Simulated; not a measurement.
Single-point calculation of TiAl3

- system: TiAl3 (slab, 16 atoms in the cell)
- method: DFT r2SCAN, scalar-relativistic, plane waves, PAW, no spin polarisation

The structure derives from a Materials Project entry. It belongs to a series of runs on one base structure; here: (1 0 1) slab cut from the bulk. Figures and captions count atoms from 1; the log counts them from 0 in places.

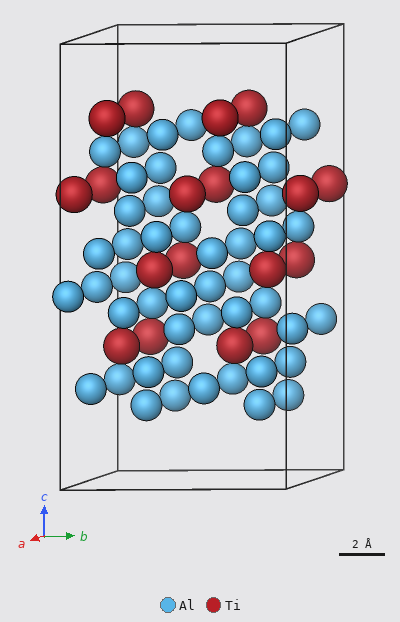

**Figure 1.** The structure as given in the input (spheres-only view of the 2 × 2 repeat of the cell, with the vacuum cut short, seen slightly off an axis). An atom can appear more than once, as a periodic image.

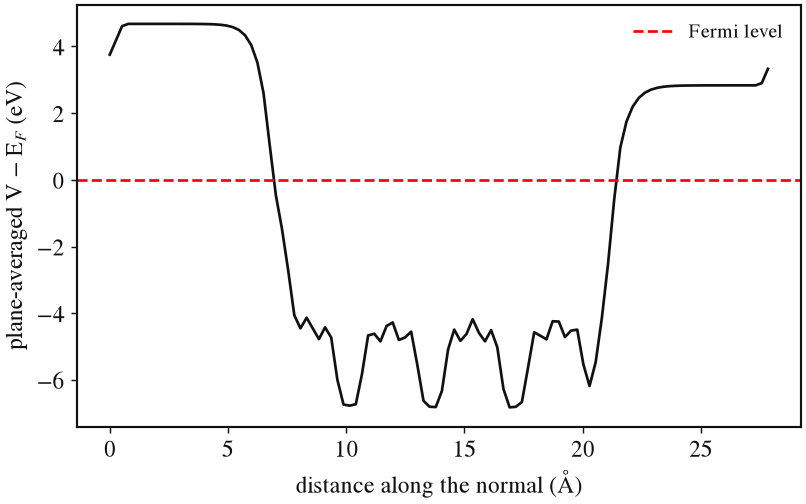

**Figure 2.** Plane average of the electrostatic potential energy of an electron across the cell, from the Fermi level. The vacuum level lies 2.83 eV above the Fermi level on the upper side and 4.68 eV on the lower.

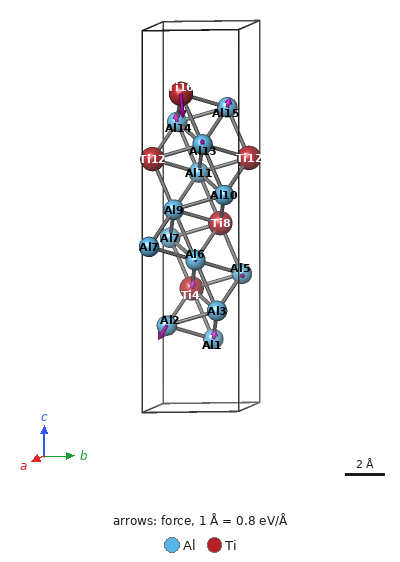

**Figure 3.** Forces on the atoms as pink arrows (ball-and-stick view of the cell of the calculation, with the vacuum cut short, seen slightly off an axis; atoms are numbered from 1 in the order of the input); the smallest are left out. The largest act on Ti16 (1.03 eV/Å); Al2 (0.74 eV/Å); Al15 (0.44 eV/Å); Al1 (0.42 eV/Å), among others. The geometry is not a stationary point of this energy.

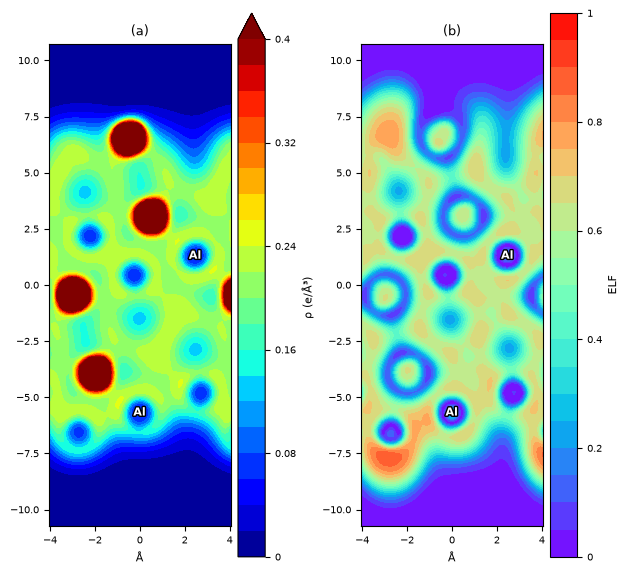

**Figure 4.** (a) valence charge density (pseudo); (b) electron localisation function on the (110) plane of the calculation cell, a cut from vacuum to vacuum. The density dies away to nearly zero in the vacuum. The fields are those of the smooth PAW valence density.

These pictures come from the run below.

The input
```yaml
crystal:
  lattice:
    - [3.8240007104, 0.0, 0.0]
    - [-1.9120003552, 4.6894073983, 0.0]
    - [0.0, 0.0, 28.0939088525]
  atoms:
    - { symbol: Al, position: [0.2915604286, 0.5831208571, 0.266961783] }
    - { symbol: Al, position: [0.5831208571, 0.1662417143, 0.2980335453] }
    - { symbol: Al, position: [0.8746812857, 0.7493625714, 0.3291053076] }
    - { symbol: Ti, position: [0.1662417143, 0.3324834286, 0.3601770698] }
    - { symbol: Al, position: [0.4578021429, 0.9156042857, 0.3912488321] }
    - { symbol: Al, position: [0.7493625714, 0.4987251429, 0.4223205943] }
    - { symbol: Al, position: [0.040923, 0.081846, 0.4533923566] }
    - { symbol: Ti, position: [0.3324834286, 0.6649668572, 0.4844641189] }
    - { symbol: Al, position: [0.6240438572, 0.2480877143, 0.5155358811] }
    - { symbol: Al, position: [0.9156042857, 0.8312085715, 0.5466076434] }
    - { symbol: Al, position: [0.2071647143, 0.4143294286, 0.5776794057] }
    - { symbol: Ti, position: [0.4987251429, 0.9974502858, 0.6087511679] }
    - { symbol: Al, position: [0.7902855715, 0.5805711429, 0.6398229302] }
    - { symbol: Al, position: [0.081846, 0.1636920001, 0.6708946924] }
    - { symbol: Al, position: [0.3734064286, 0.7468128572, 0.7019664547] }
    - { symbol: Ti, position: [0.6649668572, 0.3299337144, 0.733038217] }
basis:
  ecutwfc: 500
kpoints:
  mp_grid: { grid: [10, 8, 1] }
hamiltonian:
  xc: r2scan
scf:
  occupations: { method: gaussian, width: 0.1 }
output:
  forces: true
  stress: true
  eigenvalues: true
  write_density: true
  write_potential: true
  elf: true
  volumetric_format: npy
efield:
  axis: 3
  dipole_correction: true
  ramp_width: 0.04
```

Command:
```bash
dft run input.yaml --threads 2 --pin off --max-ram 5120MiB --backend cpu --events-out ev --progress --plain --runs-dir out
```

The program's output
```
Warning: crystal.symmetry: narrowed to the stabiliser of the k-point mesh — unitary ops 2 → 1; excluded 1 operation that carries a point of the 10×8×1 mesh (shift [0, 0, 0]) off the mesh (the run samples exactly the mesh kpoints.mp_grid names, as under crystal.symmetry.detect: false, and its converged state has the mesh's symmetry, not the crystal's; ε∞, the Born charges and the force constants of a linear response (`dielectric:` by the response, `phonons.method: dfpt`) are averaged over those of the crystal's operations that the state keeps within a tolerance, where `mesh_tensors`, `unaveraged_element` or `gamma_mean_max_change_ev_ang2` stands beside them; a row that `dielectric.field_direction` solves alone is averaged likewise, with nothing beside; a Γ-centred mesh of equal divisions is mapped onto itself by every operation and keeps the whole group, as does a half-shifted one under kpoints.further_shifts: images)
Engine: dft, x86_64-unknown-linux-gnu
Pseudopotentials: kind: paw
Pseudopotential: Al, paw, valence charge 3, recommended cutoff 500 eV (meta_gga), Al.paw
Pseudopotential: Ti, paw, valence charge 12, recommended cutoff 500 eV (meta_gga), Ti.paw
Functional definition: r2SCAN
  parameter k0 = 0.174
  parameter k1 = 0.065
  parameter a1 = 4.9479
  exchange = r2scan_x(k0 = k0, k1 = k1, a1 = a1)
  correlation = r2scan_c
Crystal: 16 atoms, lattice volume = 503.788 Å³
Basis set: ecut = 500 eV, 12717 PW (Γ), exchange–correlation on 120×160×864 points (64 copies of the dense FFT grid, shifted against one another)
Bands: 58, of which v1, the nominal top of the filled ones, is band 42 counted from 1 (41 counted from 0)
Symmetry: 1 space group operations
k-points: 42 of 80 (time reversal used)
Non-local potential: Al, projectors of the file, l = 0: 2, l = 1: 2, l = 2: 1
Non-local potential: Ti, projectors of the file, l = 0: 3, l = 1: 2, l = 2: 3, l = 3: 1
PAW form: soft (Blöchl's): semilocal exchange-correlation on the pseudo side does not see the compensation charge
PAW frozen core: Al, regenerated for the run's functional (the file was generated under x = pbe(κ = 0.804, μ = 0.2195149727645171), c = pbe(β = 0.06672455060314922))
PAW frozen core: Ti, regenerated for the run's functional (the file was generated under x = pbe(κ = 0.804, μ = 0.2195149727645171), c = pbe(β = 0.06672455060314922))
PAW one-centre angular grid: Al, 302 points (default); XC on 160 Gauss nodes
PAW one-centre angular grid: Ti, 590 points (default); XC on 160 Gauss nodes
Initial density: superposition of atomic densities (neutral atoms: chi_scale 0, normalization atom), corrected by the library's trained network
Initial wavefunctions: pseudopotential atomic-orbital guess
Functional: x = r2scan, c = r2scan; τ floored in thin density (d = 2e-4 eV/Å³)
SCF iter   1: F=—  HF=-16503.814624 eV  |F-HF|=—  |Δ(HF+E_count)|=         —  Δρ=1.10e-2  dr2=3.33e0  dr2_τ=1.14e-1  ethr=1.77e-3  p=0.132 e·Å  D=4.76e-2 V/Å  ΔV_dip=-1.34 eV  dr2_dipole=2.61e0  V_vac-E_F(+/−)=3.04/4.37 eV  ⟨swp⟩=11.5  Hψ=14098  notcnv=0
efield: sawtooth ramp at fractional position 0.9800 (placed from the atoms, in the widest stretch of the axis that holds none; the zero of the levels goes with the place), width 0.0400; the density the first Hamiltonian is built on has a dipole p = 0.132 e·Å; the dipole correction subtracts the counter field D = 4.76e-2 V/Å, which shifts the + side's vacuum level by -1.34 eV against the − side's; the planar-averaged density in the ramp window peaks in size at 1.7e-5 e/Å³
preconditioner: auto → LDOS  [metal: Δε(μ)=0.007 eV  Ē_g=5.193 eV  σ=0.100 eV  W_gap=0.04  n_scr=80 (ndim 8)  ℏωp=11.9 eV  f_vac=0.409  D(μ)=9.81/eV (n_scr^D=58)  β→1.0]
SCF iter   2: F=—  HF=-16503.926810 eV  |F-HF|=—  |Δ(HF+E_count)|=   1.12e-1  Δρ=5.54e-3  dr2=4.81e-1  dr2_τ=2.98e-2  ethr=1.77e-3  p=0.184 e·Å  D=6.62e-2 V/Å  ΔV_dip=-1.86 eV  dr2_dipole=2.17e-1  V_vac-E_F(+/−)=2.78/4.64 eV  ⟨swp⟩=3.5  Hψ=4746  notcnv=0  defer=348
SCF iter   3: F=—  HF=-16503.922045 eV  |F-HF|=—  |Δ(HF+E_count)|=   4.76e-3  Δρ=2.01e-3  dr2=6.33e-2  dr2_τ=9.27e-4  ethr=5.72e-4  p=0.177 e·Å  D=6.35e-2 V/Å  ΔV_dip=-1.78 eV  dr2_dipole=3.33e-2  V_vac-E_F(+/−)=2.83/4.61 eV  ⟨swp⟩=2.1  Hψ=2856  notcnv=0  defer=348
SCF iter   4: F=—  HF=-16503.918947 eV  |F-HF|=—  |Δ(HF+E_count)|=   3.10e-3  Δρ=3.88e-4  dr2=1.73e-3  dr2_τ=4.27e-5  ethr=7.53e-5  p=0.181 e·Å  D=6.52e-2 V/Å  ΔV_dip=-1.83 eV  dr2_dipole=2.29e-4  V_vac-E_F(+/−)=2.82/4.66 eV  ⟨swp⟩=2.1  Hψ=2961  notcnv=0  defer=348
SCF iter   5: F=—  HF=-16503.918802 eV  |F-HF|=—  |Δ(HF+E_count)|=   1.45e-4  Δρ=1.01e-4  dr2=1.40e-4  dr2_τ=5.29e-6  ethr=2.06e-6  p=0.182 e·Å  D=6.54e-2 V/Å  ΔV_dip=-1.84 eV  dr2_dipole=4.03e-6  V_vac-E_F(+/−)=2.83/4.67 eV  ⟨swp⟩=2.3  Hψ=3563  notcnv=0  defer=348
SCF iter   6: F=—  HF=-16503.918833 eV  |F-HF|=—  |Δ(HF+E_count)|=   3.03e-5  Δρ=3.64e-5  dr2=1.70e-5  dr2_τ=5.68e-7  ethr=1.67e-7  p=0.182 e·Å  D=6.55e-2 V/Å  ΔV_dip=-1.84 eV  dr2_dipole=4.83e-6  V_vac-E_F(+/−)=2.83/4.67 eV  ⟨swp⟩=2.2  Hψ=3308  notcnv=0  defer=348
SCF iter   7: F=—  HF=-16503.919004 eV  |F-HF|=—  |Δ(HF+E_count)|=   1.71e-4  Δρ=1.42e-5  dr2=2.67e-6  dr2_τ=7.93e-8  ethr=2.02e-8  p=0.183 e·Å  D=6.56e-2 V/Å  ΔV_dip=-1.84 eV  dr2_dipole=7.35e-7  V_vac-E_F(+/−)=2.83/4.68 eV  ⟨swp⟩=2.4  Hψ=3695  notcnv=0  defer=348
SCF iter   8: F=—  HF=-16503.919004 eV  |F-HF|=—  |Δ(HF+E_count)|=   2.89e-7  Δρ=3.99e-6  dr2=3.36e-7  dr2_τ=6.08e-9  ethr=3.18e-9  p=0.183 e·Å  D=6.56e-2 V/Å  ΔV_dip=-1.84 eV  dr2_dipole=1.43e-7  V_vac-E_F(+/−)=2.83/4.68 eV  ⟨swp⟩=2.4  Hψ=3318  notcnv=0  defer=348
SCF iter   9: F=-16503.919004 eV  HF=-16503.919004 eV  |F-HF|=1.05e-8  |Δ(HF+E_count)|=   5.54e-8  Δρ=1.55e-6  dr2=2.47e-8  dr2_τ=4.53e-10  ethr=1.19e-10  p=0.183 e·Å  D=6.56e-2 V/Å  ΔV_dip=-1.84 eV  dr2_dipole=2.70e-10  V_vac-E_F(+/−)=2.83/4.68 eV  ⟨swp⟩=26.6  Hψ=22625  notcnv=0
SCF 1 converged in 9 iterations: F = -16503.919004 eV  dr2 = 2.47e-8
  greatest PAW one-centre occupation: 1.001 electrons in one spin orbital (limit 2), on the Ti atom at site 15 (counted from 0), in its partial waves of l = 1
WARN: The output density's exchange-correlation potential varies sharply where the density is thin. Do not read a vacuum level from v_tot or v_xc, or from such a field of the output density. On a cell that repeats whose density bears no net charge and no dipole along the vacuum's axis use v_es (v_loc + v_h of the components); under efield.dipole_correction with no amplitude use v_es + v_field, which holds any external_charges[].barrier, or the levels of the report's work_function block, which leave it out; under a non-zero efield.amplitude the vacuum is tilted and has no level; on a cell that repeats and bears such a dipole with no correction it is tilted too, and efield.dipole_correction with no amplitude gives each side of its ramp a level where efield: is served; in a cell that repeats whose density bears a net charge (total_charge, or a fill off its count) it is curved and has none; of a slab under crystal.periodic whose density bears no net charge use v_es, which has a level on each side, short of where the two are joined; of another it falls or rises all the way out and has none; of a slab beside external_charges read slab_vacuum_level instead, which it has where they leave it neutral. The grid or the basis barely resolves most such structure, and the values can differ between equally converged runs; as a rule a tighter scf.convergence.dr2_threshold does not remove it. Where the density itself ripples (under the LDA too) a higher basis.ecutwfc lessens it. The files hold the spikes' plane waves up to the density's cutoff. Files: v_tot_of_output_density and the like, and their columns of v_z.tsv (output.write_potential); v_xc_of_output_density and the like, and their columns of v_comp_z.tsv (output.write_potential_components). Measured: with its Gaussian average of σ = 0.25 Å subtracted twice, the exchange-correlation potential is over 0.1 eV at 5620 of the grid points where the equally averaged density (valence and model cores) is under 1e-3 e/Å³, and 1.84 eV at the most among them, at an averaged density of 4.9e-8 e/Å³. The input density's (outcome.potential() and, of a run that writes arrays, v_tot and v_xc) is over 0.1 eV, so measured, at 1107 points of its own thin density, 0.333 eV at the most. See output.write_potential in the manual, Limitations
SCF converged after 9 iterations
Free energy (F): -16503.919004 eV
Harris-Foulkes:  -16503.919004 eV  (|F-HF|=1.05e-8)
Internal energy: -16503.863841 eV  (E = F + TS)
E sigma→0 (E₀):  -16503.891423 eV
Entropy (-TS):   -0.055163 eV (-3.448 meV/atom)
Fermi energy:    3.015667 eV
Dipole field:    D = 0.065615 V/Å  (p = 0.182678 e·Å, saw-weighted, corrected)
Work function:   Φ+ = 2.8340 eV   Φ− = 4.6774 eV
Levels:          The Fermi level and band energies are counted from a zero that moves with the ramp; work functions are not
--- Per-component energies (eV) ---
  E_band       = -1224.184678
  E_kinetic    = 1366.693234
  E_local      = -46600.607827  (includes V_loc(G=0)·N_el)
  E_nonlocal   = 153.015113
  E_hartree    = 22738.482578
  E_xc         = -810.104450
  E_vxc        = -901.384981  (∫ρ·V_xc dr)
  E_paw        = -9908.364767  (= ΣΔE_a)
  E_vpaw       = -766.769861  (= ΣTr[D̂ρ^β])
  E_aug_tail   = 0.000367  (compensation charges beyond the density's cutoff)
  E_vtau       = 51.009616  (kinetic-family band-sum trace: ∫τ·v_τ [+ j·A + Jᵃ·Aᵃ] dr)
  E_efield     = 0.005993  (sawtooth field / dipole correction)
  E_vefield    = -3.080960  (∫n·V_field dr)
  E_ewald      = 16558.751041
  E_core_change = -1.735125  (= ΣΔE_core)
  E_smearing   = -0.055163  (= −TS)
  E_closure    = -0.000000  (closes the sum)
  Σ components = -16503.919004   (vs F -16503.919004, Δ=0.00e0)
--- Forces (eV/Å), atoms counted from 1 ---
  atom   1  Al    -0.00008473     0.10125489     0.40606524
  atom   2  Al     0.00490154    -0.38253116    -0.63120058
  atom   3  Al    -0.00036332     0.03603662     0.03832362
  atom   4  Ti    -0.00249147     0.11160254     0.37563807
  atom   5  Al    -0.00184362     0.05684513    -0.20777096
  atom   6  Al     0.00051296     0.01134396    -0.08632595
  atom   7  Al    -0.00045425     0.00982963     0.06899423
  atom   8  Ti     0.00105051     0.04733601     0.04740804
  atom   9  Al     0.00073165    -0.01268377    -0.01317186
  atom  10  Al    -0.00263237     0.01916961    -0.01602045
  atom  11  Al     0.00123697    -0.04127470     0.01576277
  atom  12  Ti     0.00042701    -0.02798211    -0.01651313
  atom  13  Al    -0.00046622    -0.03406284     0.23271600
  atom  14  Al     0.00013768    -0.09225915     0.38996892
  atom  15  Al    -0.00165344     0.10975866     0.42441165
  atom  16  Ti     0.00096328     0.08759291    -1.02827383
  max |Σ_I F_I| component: 2.78e-5 eV/Å
--- Stress (GPa, compression-positive) ---
       -1.021433       0.015062      -0.004563
        0.015062      -1.775709       0.358745
       -0.004563       0.358745      -0.510231
  P = ⅓ Tr σ = -1.1025 GPa (-11.025 kbar)
--- Band table (eV; the first three rows and the last of 42) ---
  k-point 0: bands = ["-56.7380", "-55.8640", "-55.8337", "-55.8044", "-32.1157", "-31.8839", "-31.8583", "-31.1447", "-31.1048", "-31.1021", "-31.0861", "-31.0633", "-31.0615", "-31.0450", "-31.0281", "-31.0189", "-7.5723", "-7.0122", "-6.1418", "-5.1113", "-3.5388", "-2.1186", "-1.0221", "-0.6754", "-0.6147", "-0.1257", "-0.0528", "0.3113", "0.4382", "0.8999", "1.0535", "1.2500", "1.7468", "1.7774", "1.9111", "2.0493", "2.1892", "2.3448", "2.6305", "2.6364", "2.8051", "3.0234", "3.0840", "3.3787", "3.5260", "3.6452", "4.3089", "4.4422", "4.4606", "4.9155", "5.0058", "5.1205", "5.3324", "5.3669", "5.6089", "5.6301", "5.8185", "5.9232"]
  k-point 1: bands = ["-56.7380", "-55.8640", "-55.8337", "-55.8044", "-32.1157", "-31.8841", "-31.8583", "-31.1447", "-31.1048", "-31.1021", "-31.0862", "-31.0635", "-31.0615", "-31.0450", "-31.0283", "-31.0192", "-7.4597", "-6.9022", "-6.0372", "-5.0154", "-3.4999", "-2.3823", "-1.7989", "-1.6329", "-0.8894", "-0.5981", "0.1420", "0.7479", "0.9644", "1.2023", "1.3216", "1.5661", "1.7930", "1.8092", "1.8907", "2.1054", "2.2669", "2.3766", "2.5306", "2.6391", "2.8322", "2.9840", "3.2158", "3.4378", "3.5784", "3.6645", "4.1566", "4.3939", "4.6181", "4.7939", "4.8926", "4.9666", "5.0780", "5.3138", "5.5514", "5.6519", "5.8165", "6.0851"]
  k-point 2: bands = ["-56.7380", "-55.8640", "-55.8337", "-55.8044", "-32.1156", "-31.8845", "-31.8583", "-31.1447", "-31.1049", "-31.1022", "-31.0862", "-31.0642", "-31.0616", "-31.0451", "-31.0289", "-31.0197", "-7.1265", "-6.5789", "-5.7345", "-4.7389", "-3.7212", "-3.3102", "-2.6228", "-2.2320", "-1.7558", "-1.0848", "0.1055", "0.4058", "1.2102", "1.5859", "1.8311", "1.8792", "1.9085", "1.9850", "2.0784", "2.1409", "2.4220", "2.4948", "2.5382", "2.7346", "3.0471", "3.2235", "3.3877", "3.5381", "3.6595", "3.7405", "3.9319", "4.2484", "4.3726", "4.4792", "4.7506", "4.8102", "5.0413", "5.2521", "5.5438", "5.8838", "5.9859", "6.4589"]
  k-point 41: bands = ["-56.7369", "-55.8626", "-55.8324", "-55.8031", "-32.1135", "-31.8829", "-31.8813", "-31.1413", "-31.1312", "-31.1152", "-31.1019", "-31.0742", "-31.0612", "-31.0584", "-31.0259", "-31.0167", "-4.6966", "-4.4573", "-4.0909", "-3.9938", "-3.3604", "-3.2741", "-2.5114", "-2.1758", "-1.4536", "-1.3123", "-1.0206", "-0.6868", "-0.2990", "-0.0953", "0.0322", "0.3495", "0.5255", "0.6556", "1.0825", "1.3533", "1.7644", "1.8734", "2.0319", "2.3660", "2.3975", "2.5727", "3.0317", "3.0945", "3.3893", "3.9050", "4.1279", "4.2072", "4.6998", "4.8257", "4.8737", "5.0724", "5.1289", "5.1589", "5.2995", "5.5260", "5.6379", "5.9738"]
```

Key numbers

- outcome: converged
- electrons treated: 84
- free energy: −16503.9190 eV
- work function, top face: 2.83 eV
- work function, bottom face: 4.68 eV
- Fermi energy: 3.016 eV
- gap on the k-point mesh: none (metallic)
- work function (upper face): 2.83 eV
- largest force (length of the vector): 1.032 eV/Å
- hardware: 2 threads of Intel Xeon (Granite Rapids), 32 GiB of memory available, shared host
- wall time: 83 s (CPU time 2.7 min)
- peak memory: 2.3 GiB

Notes

Warnings of the run: the k-point mesh lowers the symmetry that the run can use; the exchange-correlation potential is rough where the density is thin.
